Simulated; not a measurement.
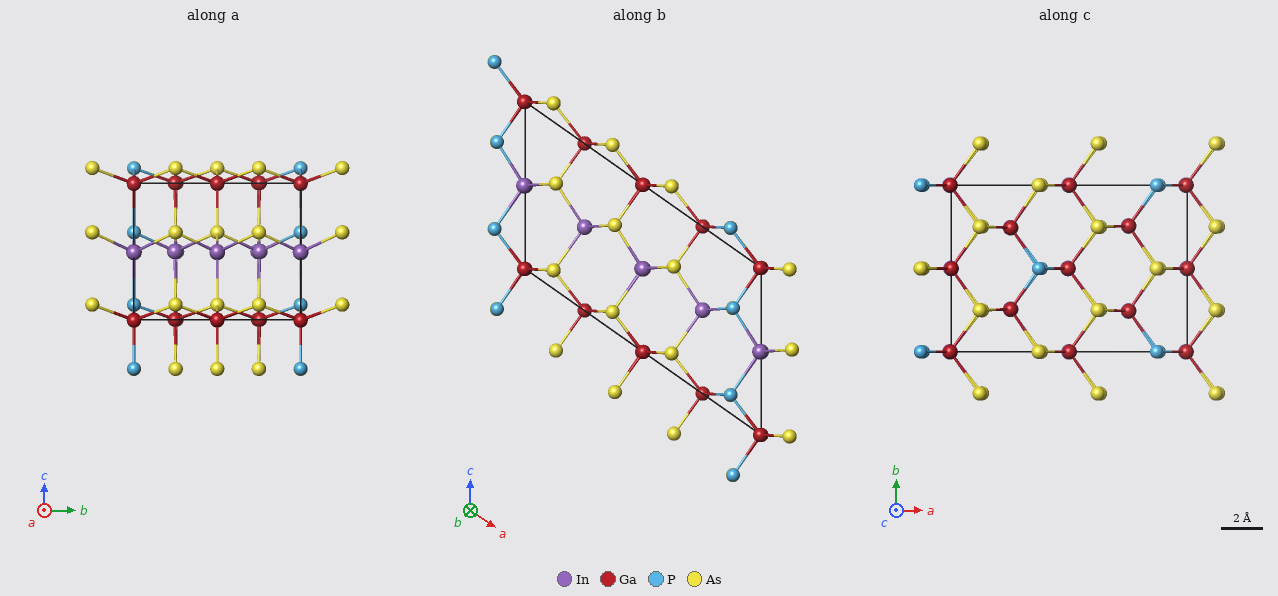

Ball-and-stick drawing of the structure, looking along the a axis, along the b axis and along the c axis. The edges of the conventional unit cell are marked. Some neighbours outside the box are added.

Unit-cell dimensions: a = 14.25 Å, b = 8.23 Å, c = 8.25 Å, α = 90.00°, β = 125.13°, γ = 90.00°.

The composition is In2Ga2As3P.

To which lattice type does it belong?

Base-centred monoclinic.

Describe the bonded network.

The bonds build a three-dimensional framework.

The initial geometry was a structure listed in the Materials Project, with elements exchanged, so it need not be a known form of the compound. It was relaxed with the program, DFT PBEsol, scalar-relativistic, plane waves, PAW.
